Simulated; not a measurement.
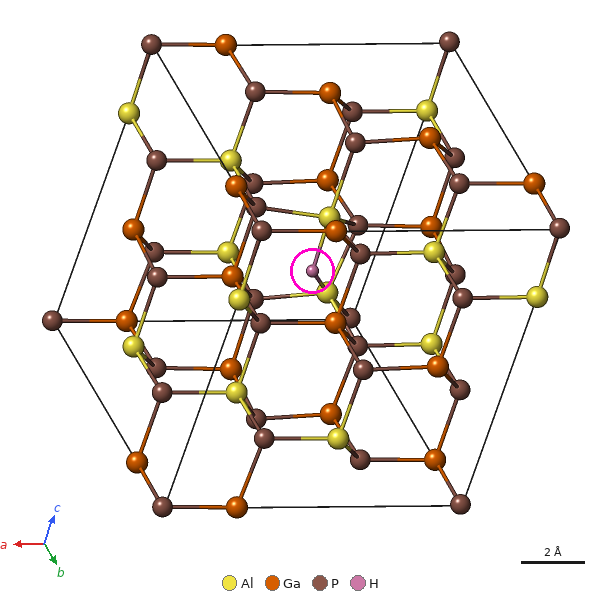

The crystal in a ball-and-stick representation, seen from a general direction. The parallelepiped is the supercell. The host is AlGaP₂, in a cell of 32 sites, and the cell carries a charge of -1. A ring marks the defect's site.

Where does the cell differ from the host, and how?

An interstitial hydrogen atom. It is bonded to two Al in a bent arrangement at about 1.9 Å.

The atoms were relaxed in the host's cell with DFT PBE, scalar-relativistic, plane waves, PAW.

Time and hardware: the PBE relaxation behind this needed 1.8 min of wall time on 4 threads of Arm Neoverse V2. Shared machine; development build.
